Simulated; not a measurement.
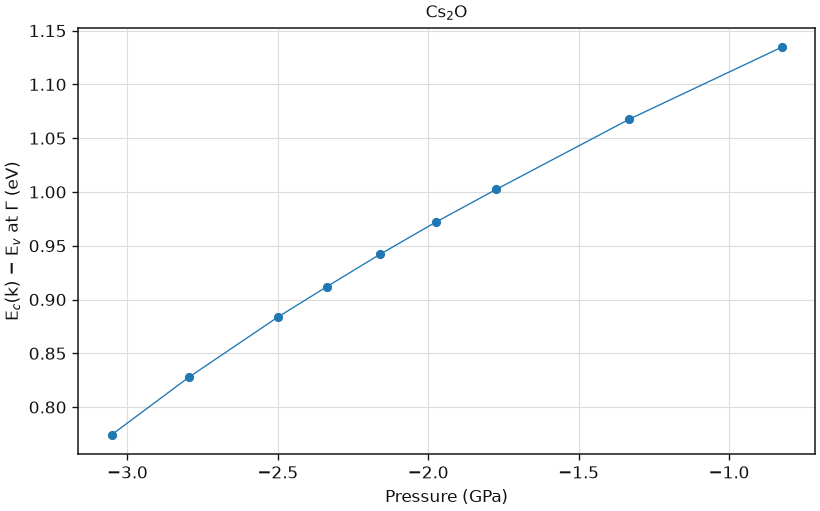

Lowest conduction level at Γ, counted from the valence-band top at L. In reduced coordinates of the cell that was run, L is (0.5, 0, 0).

System: Cs₂O, space group R-3m, 3 atoms in the primitive cell. The cell is scaled at fixed shape and fractional positions. At 33.10 Å³/atom, a = 4.256 Å, c = 18.990 Å (hexagonal axes). Computed with an electronic-structure code: LDA, built-in PAW set, no spin polarisation, no spin-orbit coupling, 8×8×8 k mesh, 420 eV cutoff.

Question: How does this level move from −3.1 GPa to −0.8 GPa?

Answer: Γ rises by 0.36 eV.

Question: What is the pressure coefficient?

Answer: A straight line through the points has a slope of +161 at Γ (meV per GPa).

The values:
| pressure | Γ (eV) | volume (Å³/atom) |
| --- | --- | --- |
| −3.1 GPa | 0.77 | 35.09 |
| −2.8 GPa | 0.83 | 34.42 |
| −2.5 GPa | 0.88 | 33.76 |
| −2.3 GPa | 0.91 | 33.43 |
| −2.2 GPa | 0.94 | 33.10 |
| −2.0 GPa | 0.97 | 32.77 |
| −1.8 GPa | 1.00 | 32.44 |
| −1.3 GPa | 1.07 | 31.78 |
| −0.8 GPa | 1.13 | 31.11 |

The PAW data sets were made with another functional. Spin-orbit coupling is left out, which matters for Cs. LDA, GGA and most meta-GGA functionals understate gaps.

Cost: 9 timed runs behind this (inputs of 3 atoms) took 7.4 to 34 s of wall time each (median 17 s), on one thread of various Arm Neoverse and Intel Xeon processors. Launch command: `dft run input.yaml --threads 1 --pin off --max-ram 4096MiB --backend cpu --events-out ev --progress --plain --runs-dir out`. The hosts were shared, so the times are rough. The program was a development build.
